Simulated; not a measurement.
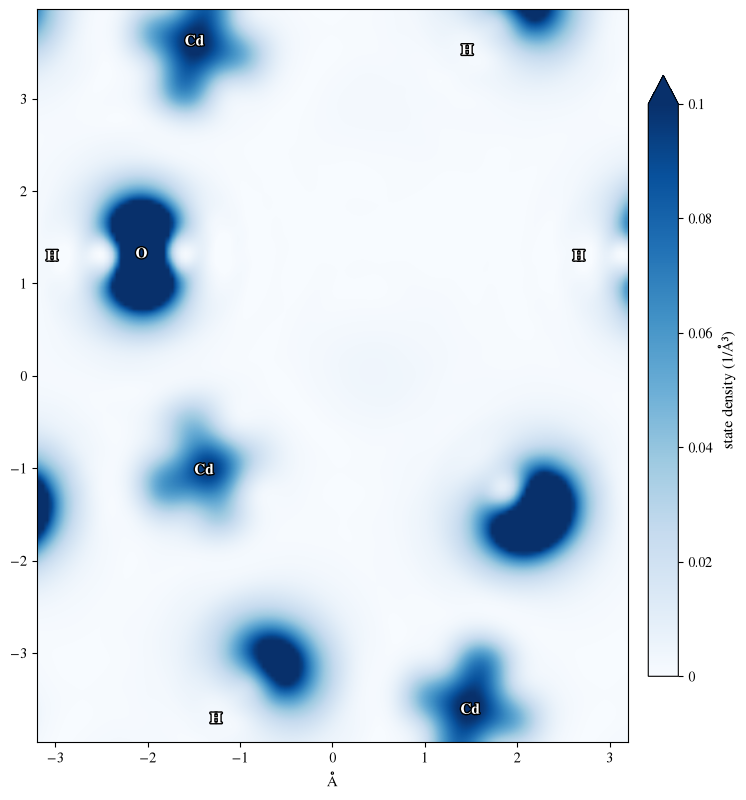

*CdH₂O₂. Density of the Kohn–Sham states from −0.6 to 0.0 eV about the valence-band maximum (the top of the valence band), scaled to one electron a cell: a map on the (101) plane of the conventional cell.*

Space group P1. The cell comes from a database of computed structures, not from a measurement.

All numbers below come from DFT r2SCAN, scalar-relativistic, plane waves, PAW.

In a PAW calculation such maps are meaningful between the atoms, not at the nuclei.

> What is the character of these states?

Projected on a minimal set of atomic orbitals (Löwdin), they are O 2p (85 %) and Cd 4d (10 %).
In space (atomic cells sized by Bader volumes) the density divides as O about 80 %, Cd about 15 % and H little.
It nearly vanishes midway along the shortest H–O contact.
It nearly vanishes midway along the shortest Cd–O contact.
Little of the density lies between the atoms' surroundings.

The run took 33 s on 2 threads of Intel(R) Xeon(R) Platinum 8488C (Sapphire Rapids), with other jobs on the host, peak memory 0.97 GiB.
